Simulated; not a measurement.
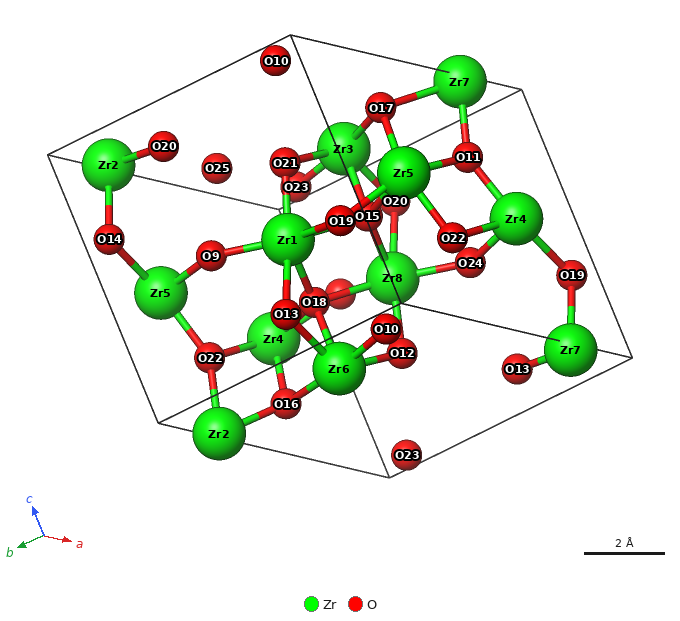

Figure 1. The input geometry of run 1 (ball-and-stick view of the cell of the calculation, seen at an oblique angle; atoms are numbered from 1 in the order of the input).

## Zr₈O₁₇: a changed input and its effect

System: Zr₈O₁₇ (defect cell, 25 atoms in the cell, total charge −2).
Method of run 1: DFT PBE, scalar-relativistic, plane waves, PAW, no spin polarisation.

The structure derives from a Materials Project entry. Text and figures count atoms from 1; the logs count them from 0 in places.

### The input, run 1
```yaml
crystal:
  lattice:
    - [-4.2974406772, 0.0, -5.2917551017]
    - [5.189566393, 5.2420800908, -0.0119864089]
    - [5.189566393, -5.2420800908, -0.0119864089]
  atoms:
    - { symbol: Zr, position: [0.2088333496, 0.4461220452, 0.4792389444] }
    - { symbol: Zr, position: [0.195328637, 0.9455139502, 0.9771237899] }
    - { symbol: Zr, position: [0.704297742, 0.4805475255, 0.9344202054] }
    - { symbol: Zr, position: [0.7214543507, 1.001128103, 0.4629746237] }
    - { symbol: Zr, position: [0.2916191856, 0.0150638832, 0.5517275365] }
    - { symbol: Zr, position: [0.2860544457, 0.5076407998, 0.0422056677] }
    - { symbol: Zr, position: [0.8017384491, 0.0581160943, 0.0153155319] }
    - { symbol: Zr, position: [0.788948109, 0.556568957, 0.5027304265] }
    - { symbol: O, position: [0.1553154274, 0.6929860169, 0.518535798] }
    - { symbol: O, position: [0.152611857, 0.1963696165, 0.0230431391] }
    - { symbol: O, position: [0.6675050015, 0.0434075851, 0.6992536607] }
    - { symbol: O, position: [0.651048381, 0.5321768014, 0.1839634179] }
    - { symbol: O, position: [0.9799445885, 0.3952946565, 0.1314694984] }
    - { symbol: O, position: [0.9801513576, 0.8943337821, 0.6341273826] }
    - { symbol: O, position: [0.5214857458, 0.3644347672, 0.5945000356] }
    - { symbol: O, position: [0.4958276644, 0.8897480491, 0.1246211509] }
    - { symbol: O, position: [0.48245367, 0.1381484969, 0.889353993] }
    - { symbol: O, position: [0.481121376, 0.6390479457, 0.3874049942] }
    - { symbol: O, position: [0.0149874077, 0.1014577928, 0.3563407479] }
    - { symbol: O, position: [0.0114479182, 0.5996546811, 0.85488324] }
    - { symbol: O, position: [0.3163534636, 0.4247575488, 0.7780131158] }
    - { symbol: O, position: [0.351810722, 0.9828782245, 0.3083418903] }
    - { symbol: O, position: [0.8535183407, 0.8048230075, 0.9677960827] }
    - { symbol: O, position: [0.8430173746, 0.3080309514, 0.4609561062] }
    - { symbol: O, position: [0.4695681652, 0.7754132987, 0.9449838567] }
  host:
    lattice:
      - [5.189566393, 0.0, -0.0119864089]
      - [0.0, 5.2420800908, 0.0]
      - [-0.8921257157, 0.0, 5.3037415106]
    atoms:
      - { symbol: Zr, position: [0.7242321914, 0.9562064282, 0.7899661612] }
      - { symbol: Zr, position: [0.7242321914, 0.5437935718, 0.2899661612] }
      - { symbol: Zr, position: [0.2757678086, 0.4562064282, 0.7100338388] }
      - { symbol: Zr, position: [0.2757678086, 0.0437935718, 0.2100338388] }
      - { symbol: O, position: [0.0649840473, 0.1736495616, 0.8500018186] }
      - { symbol: O, position: [0.0649840473, 0.3263504384, 0.3500018186] }
      - { symbol: O, position: [0.5490158777, 0.2567540144, 0.0244693241] }
      - { symbol: O, position: [0.4509841223, 0.7567540144, 0.4755306759] }
      - { symbol: O, position: [0.5490158777, 0.2432459856, 0.5244693241] }
      - { symbol: O, position: [0.4509841223, 0.7432459856, 0.9755306759] }
      - { symbol: O, position: [0.9350159527, 0.6736495616, 0.6499981814] }
      - { symbol: O, position: [0.9350159527, 0.8263504384, 0.1499981814] }
total_charge: -2
basis:
  ecutwfc: 420
  xc_grid: 2
kpoints:
  mp_grid: { grid: [2, 2, 2], shift: [0.5, 0.5, 0.5] }
hamiltonian:
  xc: pbe
scf:
  occupations: { method: gaussian, width: 0.02 }
output:
  forces: true
  stress: false
  eigenvalues: true
  charged_corrections:
    defect_position: [0.45833333, 0.8125, 0.8125]
    epsilon: [[24.6542, 0.0, 1.482], [0.0, 22.8671, 0.0], [1.482, 0.0, 18.4936]]
  write_density: true
  write_potential: true
  elf: true
  volumetric_format: npy
relax:
  adjacent_minimum: "off"
  f_tol: 0.03
  max_steps: 40
```

Launched with:
```bash
dft run input.yaml --threads 8 --pin off --max-ram 16384MiB --backend cpu --events-out ev --progress --plain --runs-dir out
```

Hardware: 8 threads of Arm Neoverse V2, 24 GiB of memory available, shared host.

### Output, shortened to warnings, some set-up lines, iterations and results (run 1)
```
Basis set: ecut = 420 eV, 5661 PW (Γ), exchange–correlation on 96×100×100 points (8 copies of the dense FFT grid, shifted against one another)
Symmetry: 1 space group operations
k-points: 4 of 8 (time reversal used)
Initial density: superposition of atomic densities (neutral atoms scaled as one to the charged cell's electrons: chi_scale 0, normalization atom), corrected by the library's trained network
[...]
SCF iter   1: F=—  HF=-43126.356327 eV  |F-HF|=—  |Δ(HF+E_count)|=         —  Δρ=2.59e-2  dr2=1.57e0  ethr=1.77e-3  ⟨swp⟩=5.2  Hψ=1835  notcnv=0  defer=37
SCF iter   2: F=—  HF=-43126.474380 eV  |F-HF|=—  |Δ(HF+E_count)|=   1.18e-1  Δρ=3.02e-2  dr2=1.91e0  ethr=7.83e-4  ⟨swp⟩=2.0  Hψ=876  notcnv=0  defer=68
SCF iter   3: F=—  HF=-43125.992037 eV  |F-HF|=—  |Δ(HF+E_count)|=   4.82e-1  Δρ=2.53e-3  dr2=2.20e-2  ethr=7.83e-4  ⟨swp⟩=2.0  Hψ=732  notcnv=0  defer=68
SCF iter   4: F=—  HF=-43125.993177 eV  |F-HF|=—  |Δ(HF+E_count)|=   1.14e-3  Δρ=1.52e-3  dr2=7.44e-3  ethr=1.10e-5  ⟨swp⟩=2.0  Hψ=793  notcnv=0  defer=72
SCF iter   5: F=—  HF=-43125.992899 eV  |F-HF|=—  |Δ(HF+E_count)|=   2.79e-4  Δρ=8.82e-4  dr2=2.66e-3  ethr=3.72e-6  ⟨swp⟩=2.0  Hψ=656  notcnv=0  defer=72
[... 156 lines ...]
SCF iter   4: F=—  HF=-43132.218627 eV  |F-HF|=—  |Δ(HF+E_count)|=   1.37e-4  Δρ=2.59e-5  dr2=1.82e-6  ethr=2.37e-8  ⟨swp⟩=2.0  Hψ=656  notcnv=0  defer=70
SCF iter   5: F=—  HF=-43132.218627 eV  |F-HF|=—  |Δ(HF+E_count)|=   3.37e-7  Δρ=1.07e-5  dr2=3.01e-7  ethr=9.12e-10  ⟨swp⟩=2.0  Hψ=674  notcnv=0  defer=70
SCF iter   6: F=-43132.218627 eV  HF=-43132.218627 eV  |F-HF|=2.10e-8  |Δ(HF+E_count)|=   5.08e-9  Δρ=4.91e-6  dr2=5.92e-8  ethr=5.00e-11  ⟨swp⟩=13.0  Hψ=3375  notcnv=0
SCF 17 converged in 6 iterations: F = -43132.218627 eV  dr2 = 5.92e-8
relax step  17: F+E_penalty+E_count = -43132.21862702 eV  Δ(F+E_penalty+E_count) = -8.449e-4 eV  max|allowed force component| = 8.163e-3 eV/Å  Δτ_max = 0.0088 Å  (6 SCF …
SCF converged after 6 iterations
Free energy (F): -43132.218627 eV
Harris-Foulkes:  -43132.218627 eV  (|F-HF|=2.10e-8)
Internal energy: -43132.218627 eV  (E = F + TS)
E sigma→0 (E₀):  -43132.218627 eV
Fermi energy:    12.631859 eV
--- Per-component energies (eV) ---
  E_band       = -690.213489
  E_kinetic    = 5708.893931
  E_local      = -10206.241264  (includes V_loc(G=0)·N_el)
  E_nonlocal   = 1427.095082
  E_hartree    = 3399.920058
  E_xc         = -2586.545517
  E_vxc        = -3178.909969  (∫ρ·V_xc dr)
  E_paw        = -26313.585197  (= ΣΔE_a)
  E_vpaw       = -1240.934151  (= ΣTr[D̂ρ^β])
  E_aug_tail   = 0.042427  (compensation charges beyond the density's cutoff)
  E_ewald      = -14561.798147
  E_smearing   = -0.000000  (= −TS)
  E_closure    = -0.000000  (closes the sum)
  E_deformation_potential = -40.284026  (in the stress; not in F)
  Σ components = -43132.218627   (vs F -43132.218627, Δ=0.00e0)
--- Forces (eV/Å), atoms counted from 1 ---
  atom   1  Zr     0.00363277    -0.00439345     0.00244353
  atom   2  Zr    -0.00248601    -0.00285489     0.00375883
  atom   3  Zr     0.00165361     0.00816374     0.00180253
  atom   4  Zr     0.00231590     0.00393938    -0.00197468
  atom   5  Zr     0.00033106    -0.00052552     0.00104165
  atom   6  Zr     0.00076449    -0.00091759     0.00087219
  atom   7  Zr     0.00137330    -0.00147372     0.00124621
  atom   8  Zr    -0.00379640    -0.00134191    -0.00034227
  atom   9  O      0.00326117     0.00260862    -0.00174462
  atom  10  O      0.00078425     0.00152612     0.00178207
  atom  11  O     -0.00010935     0.00216375     0.00087209
  atom  12  O      0.00181515    -0.00080921    -0.00605792
  atom  13  O      0.00210246    -0.00270060     0.00259245
  atom  14  O      0.00148772     0.00098823    -0.00014651
  atom  15  O     -0.00546390     0.00191231     0.00274689
  atom  16  O     -0.00113422     0.00125813    -0.00422829
  atom  17  O     -0.00394879     0.00048545     0.00210892
  atom  18  O     -0.00403503     0.00090935    -0.00108123
  atom  19  O     -0.00397290    -0.00313324    -0.00306489
  atom  20  O      0.00184327     0.00352388     0.00173745
  atom  21  O     -0.00271418     0.00023361    -0.00063756
  atom  22  O      0.00229311    -0.00242091     0.00007290
  atom  23  O     -0.00223838    -0.00204495    -0.00391510
  atom  24  O      0.00431635     0.00003398    -0.00160676
  atom  25  O      0.00191749    -0.00510970     0.00172340
  max |Σ_I F_I| component: 2.09e-5 eV/Å
--- Charged-cell corrections in eV (Makov–Payne, q = -2.000 e, ε = [[24.654, 0.000, 1.482], [0.000, 22.867, 0.000], [1.482, 0.000, 18.494]]) ---
[...]
```

The input of run 2 differs as follows (lines with − go, lines with + come):
```diff
+  max_iter: 75
-  stress: false
-  charged_corrections:
-    defect_position: [0.45833333, 0.8125, 0.8125]
-    epsilon: [[24.6542, 0.0, 1.482], [0.0, 22.8671, 0.0], [1.482, 0.0, 18.4936]]
-  write_density: true
-  write_potential: true
-  elf: true
-  volumetric_format: npy
+magnetization:
+  spin_polarized: true
+  initial_magnetization: 7
```

How does run 2 compare with run 1?

The energy is the same within 0.01 meV per atom. With spin allowed, the absolute moment of the cell comes to 0.00 μB. The SCF takes 130 iterations over all geometry steps against 132. On the same kind of shared host run 2 took about 1.9 times as long. The two runs start from different initial densities, which also moves the count.

### Output, shortened to warnings, some set-up lines, iterations and results (run 2)
```
Basis set: ecut = 420 eV, 5661 PW (Γ), exchange–correlation on 96×100×100 points (8 copies of the dense FFT grid, shifted against one another)
Symmetry: 1 space group operations
k-points: 4 of 8 (time reversal used)
Initial density: superposition of atomic densities (chi_scale 0.1, normalization cell, long waves kept (reshape's long-wave potential 0.09 eV rms))
[...]
SCF iter   1: F=—  HF=-43084.315703 eV  |F-HF|=—  |Δ(HF+E_count)|=         —  Δρ=4.82e-2 (↑4.82e-2 ↓4.80e-2)  dr2=3.68e1  dr2_m=5.52e-1  M=7.000 μB ∫|m|=7.000 μB  β_m=0.30  …
SCF iter   2: F=—  HF=-43097.478016 eV  |F-HF|=—  |Δ(HF+E_count)|=         —  Δρ=2.95e-2 (↑2.95e-2 ↓2.87e-2)  dr2=9.11e0  dr2_m=8.14e-1  M=2.000 μB ∫|m|=2.036 μB  β_m=0.30  …
SCF iter   3: F=—  HF=-43107.933022 eV  |F-HF|=—  |Δ(HF+E_count)|=    1.05e1  Δρ=2.39e-2 (↑1.85e-2 ↓2.39e-2)  dr2=4.29e0  dr2_m=4.46e-1  M=2.000 μB ∫|m|=2.024 μB  β_m=0.62  …
SCF iter   4: F=—  HF=-43125.353926 eV  |F-HF|=—  |Δ(HF+E_count)|=    1.74e1  Δρ=8.65e-3 (↑8.65e-3 ↓7.86e-3)  dr2=5.15e-1  dr2_m=3.39e-2  M=1.718 μB ∫|m|=1.742 μB  β_m=0.73  …
SCF iter   5: F=—  HF=-43125.962914 eV  |F-HF|=—  |Δ(HF+E_count)|=   6.09e-1  Δρ=5.33e-3 (↑5.33e-3 ↓2.96e-3)  dr2=1.65e-1  dr2_m=1.69e-2  M=1.759 μB ∫|m|=1.800 μB  β_m=0.86  …
[... 154 lines ...]
SCF iter   4: F=—  HF=-43132.218624 eV  |F-HF|=—  |Δ(HF+E_count)|=   1.41e-6  Δρ=8.64e-6 (↑8.64e-6 ↓8.54e-6)  dr2=7.34e-7  dr2_m=2.71e-9  M=0.000 μB ∫|m|=0.000 μB  β_m=0.77  …
SCF iter   5: F=—  HF=-43132.218625 eV  |F-HF|=—  |Δ(HF+E_count)|=   2.14e-7  Δρ=2.36e-6 (↑2.30e-6 ↓2.36e-6)  dr2=5.69e-8  dr2_m=5.19e-10  M=0.000 μB ∫|m|=0.000 μB  β_m=0.85  …
SCF iter   6: F=-43132.218625 eV  HF=-43132.218625 eV  |F-HF|=2.61e-8  |Δ(HF+E_count)|=   8.16e-8  Δρ=1.46e-6 (↑1.45e-6 ↓1.46e-6)  dr2=3.47e-8  dr2_m=1.67e-11  M=0.000 μB …
SCF 17 converged in 6 iterations: F = -43132.218625 eV  dr2 = 3.47e-8
relax step  17: F+E_penalty+E_count = -43132.21862465 eV  Δ(F+E_penalty+E_count) = -6.803e-4 eV  max|allowed force component| = 7.063e-3 eV/Å  Δτ_max = 0.0103 Å  (6 SCF …
SCF converged after 6 iterations
Magnetization: 0.0000 μB (100.0000 up, 100.0000 down)
Absolute magnetization: 0.0000 μB (∫|ρ↑−ρ↓|, with the PAW one-centre terms)
Spin contamination: 0.0000 ħ² per cell (⟨S²⟩ above its minimum at these occupations)
Per-site moments (μB) at R_I (Å): [(-2.710410057393027e-9, 0.8443882115348322), (-7.811794854204687e-10, 0.8486581172833138), (5.579712323860693e-9, 0.8420320869578465), (-4.5941891734838843e-10, 0.8538227938657252), (4.385472800255807e-9, 0.8517716921939277), (1.2946649028486672e-9, …
Free energy (F): -43132.218625 eV
Harris-Foulkes:  -43132.218625 eV  (|F-HF|=2.61e-8)
Internal energy: -43132.218625 eV  (E = F + TS)
E sigma→0 (E₀):  -43132.218625 eV
Fermi energy:    12.631118 eV
--- Per-component energies (eV) ---
  E_band       = -690.219581
  E_kinetic    = 5708.890509
  E_local      = -10206.157051  (includes V_loc(G=0)·N_el)
  E_nonlocal   = 1427.093911
  E_hartree    = 3399.874177
  E_xc         = -2586.544927
  E_vxc        = -3178.909214  (∫ρ·V_xc dr)
  E_paw        = -26313.584107  (= ΣΔE_a)
  E_vpaw       = -1240.932946  (= ΣTr[D̂ρ^β])
  E_aug_tail   = 0.042427  (compensation charges beyond the density's cutoff)
  E_ewald      = -14561.833562
  E_smearing   = -0.000000  (= −TS)
  E_closure    = -0.000000  (closes the sum)
  E_deformation_potential = -40.284026  (in the stress; not in F)
  Σ components = -43132.218625   (vs F -43132.218625, Δ=0.00e0)
--- Forces (eV/Å), atoms counted from 1 ---
  atom   1  Zr     0.00031696     0.00071307     0.00061546
  atom   2  Zr    -0.00075414     0.00226059     0.00235874
  atom   3  Zr    -0.00333539     0.00678832     0.00309783
  atom   4  Zr     0.00244983     0.00158053    -0.00056476
  atom   5  Zr     0.00096692    -0.00110512     0.00128070
  atom   6  Zr    -0.00223473    -0.00343871     0.00268641
[...]
```

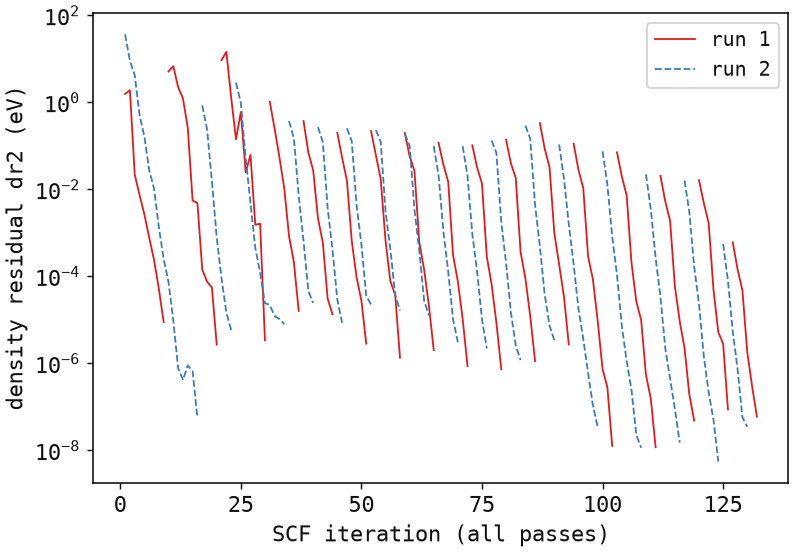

Figure 2. Convergence of the two runs: density residual dr2 against the SCF iteration. A break in a curve parts two SCF passes. Run 1 takes 132 iterations in all, and run 2 takes 130.

### The two runs side by side

| quantity | run 1 | run 2 |
| --- | --- | --- |
| outcome | converged | converged |
| free energy per atom (eV) | −1725.2887 | −1725.2887 |
| gap on the mesh (eV) | 3.34 | 3.35 |
| largest force (eV/Å) | 0.009 | 0.009 |
| SCF iterations | 132 | 130 |
| irreducible k-points | 4 | 4 |
| net moment of the cell (μB) | – | 0.00 |
| absolute moment of the cell (μB) | – | 0.00 |
| wall time (shared host) | 66 s | 2.1 min |

For run 2: A setting was made wrong on purpose: a spin that needn't suit the system (`magnetization`). It hardly changed the energy here: the run converged to that of the sound run within 1 meV per atom. Warnings: starting moments were lost or changed.
